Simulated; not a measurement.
# Al3GaN4: one change and its effect

System: Al3GaN4 (P1, 8 atoms in the cell).
Method of the first run: DFT PBEsol, scalar-relativistic, plane waves, PAW, no spin polarisation.

The structure derives from a Materials Project entry. Text and figures count atoms from 1; the logs count them from 0 in places.

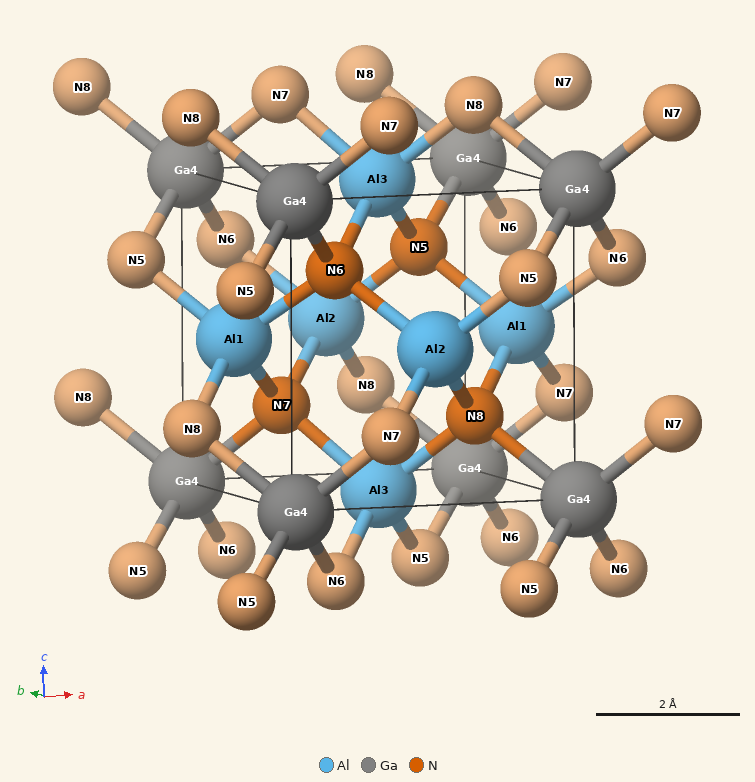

The structure (ball-and-stick view of the cell of the calculation, set on other vectors, seen slightly off an axis; neighbours outside the cell are drawn fainter; atoms are numbered from 1 in the order of the input). An atom can appear more than once, as a periodic image.

## Input file, the first run
```yaml
crystal:
  lattice:
    - [4.3771157713, 0.0255076834, -0.0004253755]
    - [0.0255076834, 4.3451716294, -0.0886913247]
    - [-0.0004253755, -0.0886913247, 4.3031963556]
  atoms:
    - { symbol: Al, position: [0.5059427653, 0.5027755909, 0.0092452252] }
    - { symbol: Al, position: [0.5031297792, -0.0141641288, 0.4965049684] }
    - { symbol: Al, position: [-0.0013476562, 0.5025573298, 0.500161992] }
    - { symbol: Ga, position: [-0.0020965165, -0.0027254114, -0.0125330654] }
    - { symbol: "N", position: [0.7455573646, 0.7530556115, 0.2574858057] }
    - { symbol: "N", position: [0.7389283131, 0.2635931226, 0.7444848984] }
    - { symbol: "N", position: [0.258066939, 0.7367026937, 0.7519390217] }
    - { symbol: "N", position: [0.2518190115, 0.2582051917, 0.2527111538] }
basis:
  ecutwfc: 420
kpoints:
  mp_grid: { grid: [6, 6, 6] }
hamiltonian:
  xc: pbesol
scf:
  occupations: { method: gaussian, width: 0.05 }
output:
  forces: true
  stress: true
  eigenvalues: true
```

Launched with:
```bash
dft run input.yaml --threads 2 --pin off --max-ram 5120MiB --backend cpu --events-out ev --progress --plain --runs-dir out
```

Hardware: 2 threads of AMD EPYC (Zen 3), 189 GiB of memory available, shared host.

## Output, shortened to warnings, some set-up lines, iterations and results (the first run)
```
Basis set: ecut = 420 eV, 1607 PW (Γ), exchange–correlation on 60×60×60 points (8 copies of the dense FFT grid, shifted against one another)
Symmetry: 1 space group operations
k-points: 112 of 216 (time reversal used)
Initial density: superposition of atomic densities (neutral atoms: chi_scale 0, normalization atom), corrected by the library's trained network
[...]
SCF iter   1: F=—  HF=-6840.176588 eV  |F-HF|=—  |Δ(HF+E_count)|=         —  Δρ=1.08e-2  dr2=9.58e-2  ethr=1.77e-3  ⟨swp⟩=6.9  Hψ=16600  notcnv=0
SCF iter   2: F=—  HF=-6840.148901 eV  |F-HF|=—  |Δ(HF+E_count)|=   2.77e-2  Δρ=1.76e-3  dr2=2.19e-3  ethr=2.28e-4  ⟨swp⟩=2.4  Hψ=6026  notcnv=0  defer=410
SCF iter   3: F=—  HF=-6840.148595 eV  |F-HF|=—  |Δ(HF+E_count)|=   3.06e-4  Δρ=8.72e-4  dr2=4.57e-4  ethr=5.22e-6  ⟨swp⟩=2.2  Hψ=4145  notcnv=0  defer=298
SCF iter   4: F=—  HF=-6840.148548 eV  |F-HF|=—  |Δ(HF+E_count)|=   4.71e-5  Δρ=1.36e-4  dr2=1.44e-5  ethr=1.09e-6  ⟨swp⟩=2.8  Hψ=5413  notcnv=0  defer=298
SCF iter   5: F=—  HF=-6840.148475 eV  |F-HF|=—  |Δ(HF+E_count)|=   7.25e-5  Δρ=7.60e-5  dr2=2.79e-6  ethr=3.43e-8  ⟨swp⟩=2.0  Hψ=5170  notcnv=0  defer=298
SCF iter   6: F=—  HF=-6840.148476 eV  |F-HF|=—  |Δ(HF+E_count)|=   7.39e-7  Δρ=1.79e-5  dr2=2.28e-7  ethr=6.65e-9  ⟨swp⟩=2.9  Hψ=5860  notcnv=0  defer=298
SCF iter   7: F=-6840.148476 eV  HF=-6840.148476 eV  |F-HF|=2.73e-8  |Δ(HF+E_count)|=   1.56e-8  Δρ=6.56e-6  dr2=3.43e-8  ethr=2.38e-10  ⟨swp⟩=8.7  Hψ=12259  notcnv=0
SCF 1 converged in 7 iterations: F = -6840.148476 eV  dr2 = 3.43e-8
SCF converged after 7 iterations
Free energy (F): -6840.148476 eV
Harris-Foulkes:  -6840.148476 eV  (|F-HF|=2.73e-8)
Internal energy: -6840.148476 eV  (E = F + TS)
E sigma→0 (E₀):  -6840.148476 eV
Fermi energy:    9.637932 eV
--- Per-component energies (eV) ---
  E_band       = 40.649467
  E_kinetic    = 730.753263
  E_local      = -3022.545880  (includes V_loc(G=0)·N_el)
  E_nonlocal   = 644.339811
  E_hartree    = 1327.482008
  E_xc         = -432.154475
  E_vxc        = -459.274094  (∫ρ·V_xc dr)
  E_paw        = -3810.077925  (= ΣΔE_a)
  E_vpaw       = -507.584120  (= ΣTr[D̂ρ^β])
  E_aug_tail   = 0.000253  (compensation charges beyond the density's cutoff)
  E_ewald      = -2278.978322
  E_core_change = 1.032790  (= ΣΔE_core)
  E_smearing   = -0.000000  (= −TS)
  E_closure    = -0.000000  (closes the sum)
  Σ components = -6840.148476   (vs F -6840.148476, Δ=0.00e0)
--- Forces (eV/Å), atoms counted from 1 ---
  atom   1  Al    -1.00289103    -0.46589359    -0.09693705
  atom   2  Al    -1.46014391     1.95473583     0.99108080
  atom   3  Al    -0.20723574    -0.38739839     0.11270162
  atom   4  Ga    -0.22283363     0.84451677     0.72220585
  atom   5  N      1.25320188    -0.82318611    -0.59894904
  atom   6  N      0.64759724    -0.79641886    -0.51511500
  atom   7  N      0.42828630     0.32938532    -0.68954831
  atom   8  N      0.56403867    -0.65578508     0.07453138
  max |Σ_I F_I| component: 4.41e-5 eV/Å
--- Stress (GPa, compression-positive) ---
        9.852925      -4.909409      -2.815072
       -4.909411      10.445821      11.395866
       -2.815071      11.395884      12.142485
  P = ⅓ Tr σ = 10.8137 GPa (108.137 kbar)
```

The input of the second run differs as follows (lines with − go, lines with + come):
```diff
+  algorithm: direct_min
```

What does this change do to the results?

Both reach the same energy, so the change doesn't alter the result. On the same kind of shared host the second run took about 3.4 times as long.

## Output, shortened to warnings, some set-up lines, iterations and results (the second run)
```
Basis set: ecut = 420 eV, 1607 PW (Γ), exchange–correlation on 60×60×60 points (8 copies of the dense FFT grid, shifted against one another)
Symmetry: 1 space group operations
k-points: 112 of 216 (time reversal used)
Initial density: superposition of atomic densities (neutral atoms: chi_scale 0, normalization atom), corrected by the library's trained network
[...]
SCF iter   1: F=—  HF=-6840.175626 eV  |F-HF|=—  |Δ(HF+E_count)|=         —  Δρ=1.05e-2  dr2=9.24e-2  ethr=1.77e-3  ⟨swp⟩=11.3  Hψ=17960  notcnv=0
SCF iter   2: F=—  HF=-6840.163281 eV  |F-HF|=—  |Δ(HF+E_count)|=   1.23e-2  Δρ=8.16e-3  dr2=4.55e-2  ethr=2.20e-4  ⟨swp⟩=4.7  Hψ=10359  notcnv=0  defer=18
SCF iter   3: F=—  HF=-6840.148662 eV  |F-HF|=—  |Δ(HF+E_count)|=   1.46e-2  Δρ=4.39e-4  dr2=3.59e-4  ethr=6.96e-7  ⟨swp⟩=3.2  Hψ=14851  notcnv=0
SCF iter   4: F=—  HF=-6840.148475 eV  |F-HF|=—  |Δ(HF+E_count)|=   1.87e-4  Δρ=5.28e-5  dr2=2.54e-6  ethr=6.96e-7  ⟨swp⟩=2.7  Hψ=5782  notcnv=0
SCF iter   5: F=-6840.148476 eV  HF=-6840.148476 eV  |F-HF|=9.97e-8  |Δ(HF+E_count)|=   6.15e-7  Δρ=7.09e-6  dr2=3.33e-8  ethr=6.04e-9  ⟨swp⟩=4.0  Hψ=9207  notcnv=0
SCF 1 converged in 5 iterations: F = -6840.148476 eV  dr2 = 3.33e-8
  Residual-converged pass: ⟨swp⟩=3.0  Hψ=7939  notcnv=0  max |occ|·‖R‖ = 5.8e-6 eV (tolerance 6.7e-6 eV)  dr2=3.30e-8  dr2_onsite=9.66e-8  max |Δocc| = 0.0e0
SCF converged after 5 iterations
Stability not checked: this state was not tested for a lower state beside it, because a direct minimisation reached the state, and no test of it is asked (direct_minimisation; see scf.lower_state_search)
Free energy (F): -6840.148476 eV
Harris-Foulkes:  -6840.148476 eV  (|F-HF|=9.97e-8)
Internal energy: -6840.148476 eV  (E = F + TS)
E sigma→0 (E₀):  -6840.148476 eV
Fermi energy:    9.637911 eV
--- Per-component energies (eV) ---
  E_band       = 40.645437
  E_kinetic    = 730.752856
  E_local      = -3022.551099  (includes V_loc(G=0)·N_el)
  E_nonlocal   = 644.338938
  E_hartree    = 1327.486626
  E_xc         = -432.154334
  E_vxc        = -459.273888  (∫ρ·V_xc dr)
  E_paw        = -3810.076184  (= ΣΔE_a)
  E_vpaw       = -507.587292  (= ΣTr[D̂ρ^β])
  E_aug_tail   = 0.000253  (compensation charges beyond the density's cutoff)
  E_ewald      = -2278.978322
  E_core_change = 1.032790  (= ΣΔE_core)
  E_smearing   = -0.000000  (= −TS)
  E_closure    = -0.000000  (closes the sum)
  Σ components = -6840.148476   (vs F -6840.148476, Δ=0.00e0)
--- Forces (eV/Å), atoms counted from 1 ---
  atom   1  Al    -1.00280782    -0.46582039    -0.09698370
  atom   2  Al    -1.46006532     1.95466296     0.99108740
  atom   3  Al    -0.20731459    -0.38731931     0.11275753
  atom   4  Ga    -0.22285667     0.84449986     0.72217265
  atom   5  N      1.25320920    -0.82318009    -0.59901072
  atom   6  N      0.64761815    -0.79642514    -0.51503934
  atom   7  N      0.42823711     0.32938945    -0.68949421
  atom   8  N      0.56400625    -0.65579809     0.07448638
  max |Σ_I F_I| component: 2.63e-5 eV/Å
--- Stress (GPa, compression-positive) ---
        9.852774      -4.909361      -2.815162
       -4.909363      10.445659      11.395714
       -2.815161      11.395732      12.142340
  P = ⅓ Tr σ = 10.8136 GPa (108.136 kbar)
```

## The two runs side by side

```tsv
quantity	the first run	the second run
outcome	converged	converged
free energy per atom (eV)	−855.0186	−855.0186
gap on the mesh (eV)	2.90	2.90
pressure (GPa)	10.81	10.81
largest force (eV/Å)	2.633	2.633
SCF iterations	7	–
irreducible k-points	112	112
plane waves at Γ	1607	1607
wall time (shared host)	26 s	89 s
```

For both runs: The cell is under a pressure of 10.8 GPa at this level, so it is not at its volume of zero pressure.
